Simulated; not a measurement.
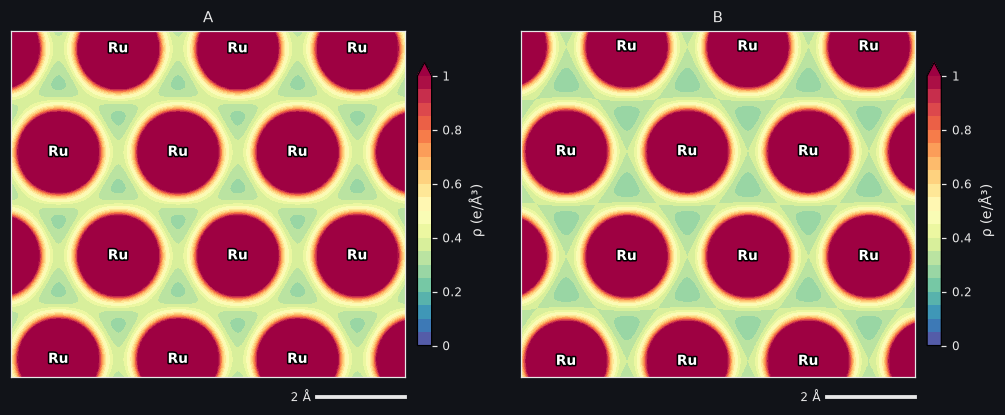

Ru. The valence electron density of two cells that differ in size, on the (111) plane of each (indices in the axes of the calculation cell), at one length scale and on one colour scale: B has 14.9 Å³ an atom and A 14.3.

Method: Kohn-Sham DFT of a periodic cell, PBE, built-in PAW.

Core electrons are frozen (PAW), and the valence fields are smoothed inside the atomic spheres.

Q: What does the compression do to the bonding and the properties?

A: From the larger cell to the smaller, the shortest Ru–Ru contact goes from 2.76 to 2.73 Å, and the density at its midpoint from 0.35 to 0.37 e/Å³; the pressure goes from −19 to −10 GPa.

Cost: of two timed runs behind this (PBE single point), the shorter took 1 s of wall time and the longer 1.1 s, on one thread of Arm Neoverse V2. The hosts were shared, so the times are rough. The program was a development build.
